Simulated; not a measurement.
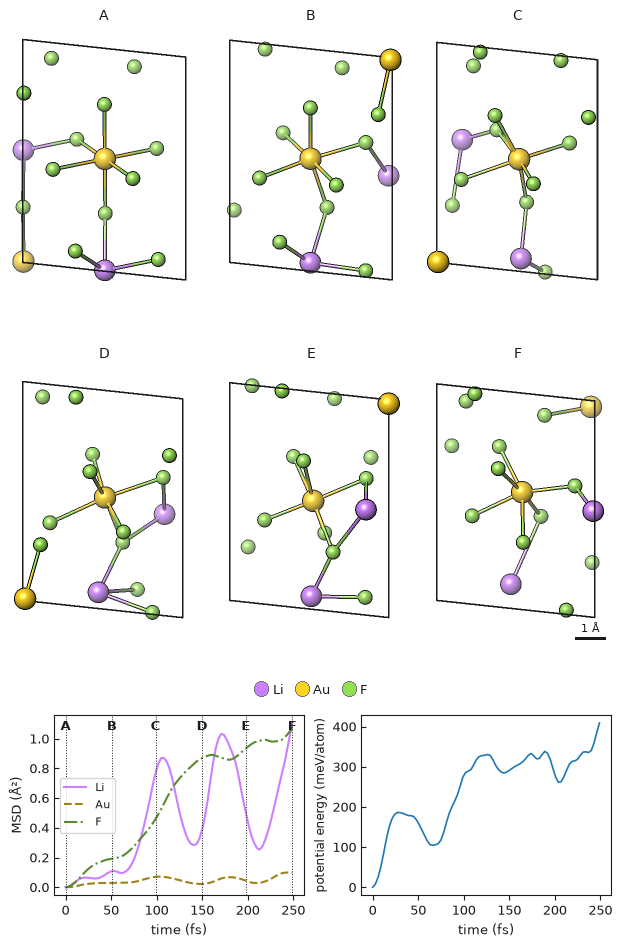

First-principles dynamics of a 16-atom cell of LiAuF6 (set up in R-3), 249 fs long. Frames (A at 0 fs, B at 51 fs, C at 99 fs, D at 150 fs, E at 198 fs, F at 249 fs) and the history of the run. A ball-and-stick model of the simulation cell, seen along the a axis. Atoms that leave the cell re-enter on the other side. Bonds to atoms that aren't drawn are left out.

All numbers below come from DFT PBE, scalar-relativistic, plane waves, PAW. Run with plane-wave cutoff 420 eV; k-point mesh 2 × 2 × 2; Fermi-Dirac smearing 0.224 eV; volume 1.1 times that of the reference cell; Langevin thermostat and barostat (NPT); set temperature 2600 K; time step 3 fs; friction 0.005 per fs; target pressure 10 GPa.

> Describe the run.

Over the second half the temperature averages 2395 K (spread ±280 K). The potential energy in the second half lies on average 316 meV per atom above the first frame. The mean pressure there is 11.0 GPa. The volume ends −8.4 % from the start. In the second half of the run the atoms are, in the root-mean-square, this far from where they began (common drift taken out): F 0.96 Å, Li 0.78 Å, Au 0.23 Å. Against the typical shortest distance between atoms in the first frame, about 2.0 Å, the Li and F atoms make wide excursions, while the Au atoms stay at their sites; the run is too short to say whether this is diffusion. 1 of the 16 free atoms end more than three quarters of that spacing from the start. The conserved quantity stays between −1.7 and 0.96 meV per atom of its start. A straight-line fit has a slope that amounts to −1.6 meV per atom over 249 fs (0.6 % of the mean kinetic energy), and the ripple about it is 0.6 % of the kinetic energy's fluctuation. With a drift under 2 % and a ripple under 7 %, the integration is accurate. The time step of 3 fs is long for the fastest vibrations here (lightest element lithium).

Time and hardware: the PBE dynamics run behind this (16 atoms in its input) needed 2.8 min (wall time) on 4 threads of Arm Neoverse V1. Launch command: `dft run input.yaml --threads 4 --pin off --max-ram 5120MiB --backend cpu --events-out ev --progress --plain --runs-dir out`. The host was shared, and the program was a development build.
